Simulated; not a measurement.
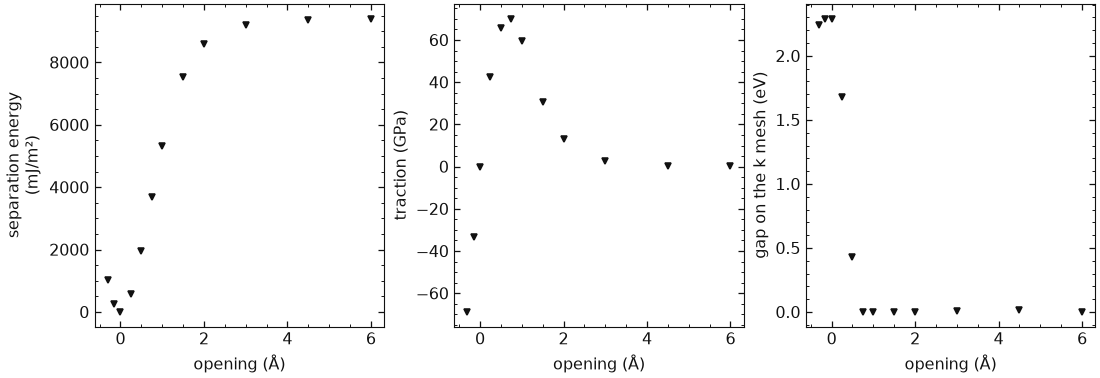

The figure shows the separation energy, traction and gap on the k mesh against opening for AlGa₃N₄, space group P-43m (No. 215).

Starting cell:
```yaml
crystal:
  lattice:
    - [0.00000, -4.46763, 0.00000]
    - [0.00000, 0.00000, -4.46763]
    - [8.93526, 0.00000, 0.00000]
  atoms:
    - { symbol: Al, position: [0.00000, 0.00000, 0.81375] }
    - { symbol: Al, position: [0.00000, 0.00000, 0.31375] }
    - { symbol: Ga, position: [0.50000, 0.00000, 0.06375] }
    - { symbol: Ga, position: [0.50000, 0.00000, 0.56375] }
    - { symbol: Ga, position: [0.00000, 0.50000, 0.06375] }
    - { symbol: Ga, position: [0.00000, 0.50000, 0.56375] }
    - { symbol: Ga, position: [0.50000, 0.50000, 0.81375] }
    - { symbol: Ga, position: [0.50000, 0.50000, 0.31375] }
    - { symbol: N, position: [0.24497, 0.75503, 0.19127] }
    - { symbol: N, position: [0.24497, 0.75503, 0.69127] }
    - { symbol: N, position: [0.75503, 0.24497, 0.19127] }
    - { symbol: N, position: [0.75503, 0.24497, 0.69127] }
    - { symbol: N, position: [0.24497, 0.24497, 0.93623] }
    - { symbol: N, position: [0.24497, 0.24497, 0.43623] }
    - { symbol: N, position: [0.75503, 0.75503, 0.93623] }
    - { symbol: N, position: [0.75503, 0.75503, 0.43623] }
```

Computed with an electronic-structure code: rigid opening of a crystal across a plane by lengthening cell vector c along the normal, one cut a cell, unrelaxed, by plane-wave density functional theory with PAW datasets, free energies less that of the undisturbed cell; scalar-relativistic. Level: PBEsol, no spin polarisation.

wave cutoff 420 eV; k mesh 6×6×3; occupations Gaussian; smearing width 0.05 eV; k shift (0, 0, 0) (mesh steps); start relaxed; height of the cut 0 (fraction of cell vector c).

What work of separation does the curve reach?

The energy levels off at about 9410 mJ/m², the work of separating the two rigid halves, or 4700 mJ/m² for each new face on average.

Is the given structure stable along this path?

Yes: the energy rises on both sides of the starting structure, which is therefore a minimum along this path.

Limits of the calculation: gap closes along the scan on a mesh chosen for the insulator; no spin polarisation, a magnetic state may lie lower; odd k mesh can miss points on the zone edge.

The computed values:

```csv
opening (Å),separation energy (mJ/m²),traction (GPa),gap on the k mesh (eV)
-0.30,1009.3,-69,2.243
-0.15,244.3,-33,2.292
0.00,0.0,0,2.290
0.25,572.0,43,1.677
0.50,1964.6,66,0.427
0.75,3696.3,70,0.000
1.00,5336.4,60,0.000
1.50,7542.2,30,0.000
2.00,8579.3,13,0.000
3.00,9215.6,2,0.010
4.50,9369.1,0,0.018
6.00,9408.4,0,0.000
```

Cost: 12 of the runs behind this (PBEsol single point; inputs of 16 atoms) took 14 to 48 s of wall time each (median 25 s), on 2 threads of Arm Neoverse V1. Launch command: `dft run input.yaml --threads 2 --pin off --max-ram 5120MiB --backend cpu --events-out ev --progress --plain --runs-dir out`. The hosts were shared, so the times are rough. The program was a development build.
